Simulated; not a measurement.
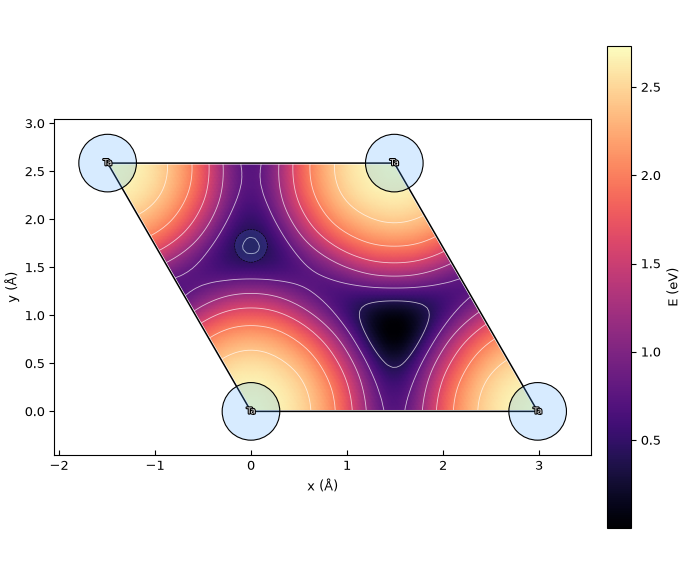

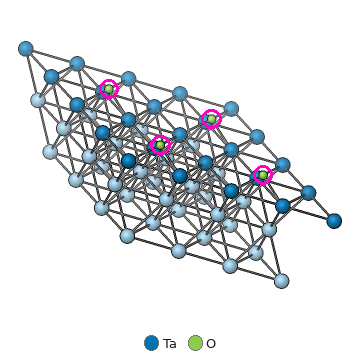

Energy landscape of O on a Ta(111) slab cut from the Fm-3m phase, its upper half relaxed before the scan (12 atoms of substrate and one adsorbate in a 2 × 2 cell). 
- O is moved over the surface cell; relaxed at each place: the height of the adsorbate's atoms; substrate rigid; the origin of the map has the adsorbate above Ta9.
- Places are given modulo a cell vector. The map is drawn in real space over the plane of the surface.
- Grid: 6 × 6 points; 10 points were computed and 26 follow by symmetry.
- Places are given in fractions of the 1 × 1 surface cell.
- Energies are in eV, from the lowest grid point.
- Theory: DFT PBE, scalar-relativistic, plane waves, PAW. Settings: cutoff 420 eV, k-mesh 6×6×1, gaussian smearing 0.1 eV, no spin polarisation.

Drawn: a smooth colour map with a few white contour lines, labelled circles for the atoms of the top layer and small ones for the second layer, the outline of one cell of the plane. Between grid points the surface is interpolated. The second picture is the structure at the lowest point; rings mark the moved atoms.

> What does the map say about the system?

The lowest grid point is at a threefold hollow over a third-layer Ta atom, (4/6, 2/6) of the cell vectors. A higher local minimum lies near a threefold hollow over a second-layer Ta atom, (2/6, 4/6) of the cell vectors (0.38 eV above the lowest at that grid point). The highest grid point, the top site over a surface Ta atom, (0/6, 0/6) of the cell vectors, lies 2.73 eV above the lowest. On the interpolated surface the easiest way out of the lowest well to the well at a threefold hollow over a second-layer Ta atom, (2/6, 4/6) of the cell vectors passes a barrier of about 0.74 eV. At the lowest point the adsorbate has 3 Ta at 2.03 Å as nearest neighbours, at the highest 1 Ta at 1.79 Å. Its relaxed height above the top atom is 1.07 Å at the lowest and 1.79 Å at the highest point.

The input of one point:

```yaml
crystal:
  lattice:
    - [5.9723607044, 0.0, 0.0]
    - [-2.9861803522, 5.1722160905, 0.0]
    - [0.0, 0.0, 20.3075820957]
  atoms:
    - { symbol: Ta, position: [0.3333333333, 0.1666666667, 0.196970766] }
    - { symbol: Ta, position: [0.3333333333, 0.6666666667, 0.196970766] }
    - { symbol: Ta, position: [0.8333333333, 0.1666666667, 0.196970766] }
    - { symbol: Ta, position: [0.8333333333, 0.6666666667, 0.196970766] }
    - { symbol: Ta, position: [0.1666666667, 0.3333333333, 0.3153261445] }
    - { symbol: Ta, position: [0.1666666667, 0.8333333333, 0.3153261445] }
    - { symbol: Ta, position: [0.6666666667, 0.3333333333, 0.3153261445] }
    - { symbol: Ta, position: [0.6666666667, 0.8333333333, 0.3153261445] }
    - { symbol: Ta, position: [0.0, 0.0, 0.4337090479] }
    - { symbol: Ta, position: [0.0, 0.5, 0.4337090479] }
    - { symbol: Ta, position: [0.5, 0.0, 0.4337090479] }
    - { symbol: Ta, position: [0.5, 0.5, 0.4337090479] }
    - { symbol: O, position: [0.3333333333, 0.1666666667, 0.4888608624] }
basis:
  ecutwfc: 420
kpoints:
  mp_grid: { grid: [6, 6, 1] }
hamiltonian:
  xc: pbe
  pseudopotentials: { kind: paw, paw: { folder: soft_1 } }
scf:
  occupations: { method: gaussian, width: 0.1 }
output:
  forces: true
  eigenvalues: true
relax:
  adjacent_minimum: "off"
  f_tol: 0.025
  max_steps: 16
  constraints:
    - { sites: [0, 1, 2, 3, 4, 5, 6, 7, 8, 9, 10, 11] }
    - { sites: [12], fix: xy }
efield:
  axis: 3
  dipole_correction: true
  ramp_width: 0.04
```

The whole map (10 points run) took 6.1 min on 4 threads of Intel(R) Xeon(R) 6975P-C (Granite Rapids), on a shared host.
